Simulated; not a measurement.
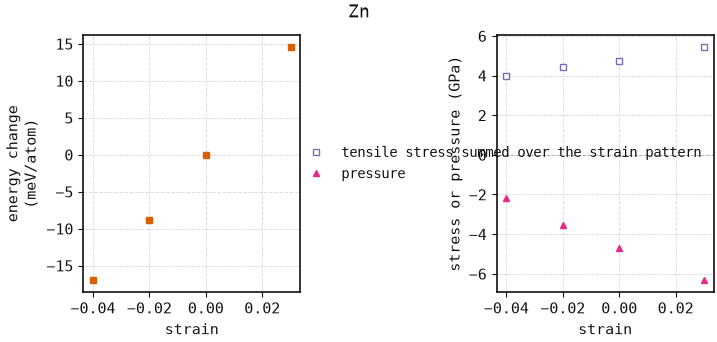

The plot gives the computed energy change, tensile stress summed over the strain pattern and pressure against strain for Zn, space group Im-3m (No. 229).

The given structure:
```yaml
crystal:
  lattice:
    - [-1.56904, 1.56904, 1.56904]
    - [1.56904, -1.56904, 1.56904]
    - [1.56904, 1.56904, -1.56904]
  atoms:
    - { symbol: Zn, position: [0.00000, 0.00000, 0.00000] }
```

Calculation: homogeneous strain of a crystal along one Voigt pattern with engineering shear, fractional coordinates fixed, by plane-wave density functional theory with PAW datasets, free energies less that of the undisturbed cell, pressure positive in compression; scalar-relativistic. Level: r2SCAN, no spin polarisation.

```csv
setting,value
wave cutoff,500 eV
k mesh,22×22×22
occupations,Gaussian
smearing width,0.15 eV
k shift,"(0, 0, 0) (mesh steps)"
start,as given
strain pattern,"(1, 0, 0, 0, 0, 0) (xx yy zz yz xz xy with engineering shear)"
```

The point at strain 0.01 is left out of the plot. What does the calculation give there?

| strain | energy change (meV/atom) | tensile stress summed over the strain pattern (GPa) | pressure (GPa) |
| --- | --- | --- | --- |
| 0.01 | 4.62 | 4.875 | −5.280 |

Caveats: reference crystal is not relaxed.

Time and hardware: 5 of the runs behind this (r2SCAN single point) took 5.7 to 15 s of wall time each (median 13 s), on one thread (processor not recorded). Launch command: `dft run input.yaml --threads 1 --pin off --max-ram 1228MiB --backend cpu --events-out ev --progress --plain --runs-dir out`. The program was a development build.
